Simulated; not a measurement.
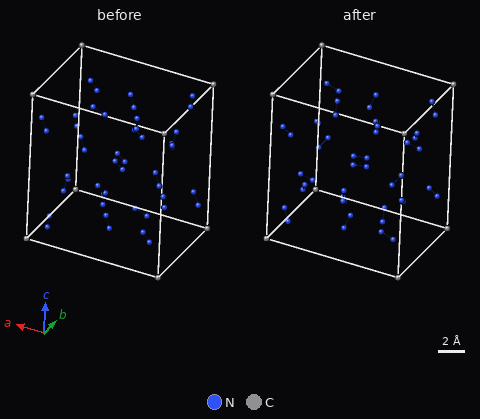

The structure of a defect cell of composition CN₄₈ (cell charge −1) before (left) and after (right) a relaxation, at one scale.

The picture is a ball-and-stick view of the cell of the calculation, seen from a free direction.

Case: C interstitial, charge -1, atoms relaxed at the host's cell.

Computed with DFT PBEsol, scalar-relativistic, plane waves, PAW. Settings: plane-wave cutoff 420 eV; k-point mesh 2 × 2 × 2; occupations gaussian; smearing width 0.01 eV; mesh shifted by (0.5, 0.5, 0.5); collinear spin; atoms relaxed in a fixed cell; force threshold 0.025 eV/Å; at most 45 steps.

**Describe what moved and what it gained.**

The run was cut off at its time limit before the relaxation converged, so the last structure is only a point on the way. After 27 accepted moves (40 points after the start) the energy has fallen by 1.797 eV per cell of the calculation. The largest force component goes from 1.1 to 0.094 eV/Å. The line search rejected the trial steps at points 2, 6, 8, 15, 17, 18, 24, 26 and more of the run, counted from 0. 2 steps only repeated the SCF at the same geometry. The forces were under the threshold at step 16 (counted from 0), but the run went on from there. The largest moves, 0.75 Å, are those of N atoms. C stays in place. The cell doesn't change. The run took 9.5 min on 4 threads of AMD EPYC 9R45 96-Core Processor (Zen 5) (shared host), peak memory 4.5 GiB.

Limits of the set-up: the cell is charged, on a uniform background, and energies carry no finite-size correction.
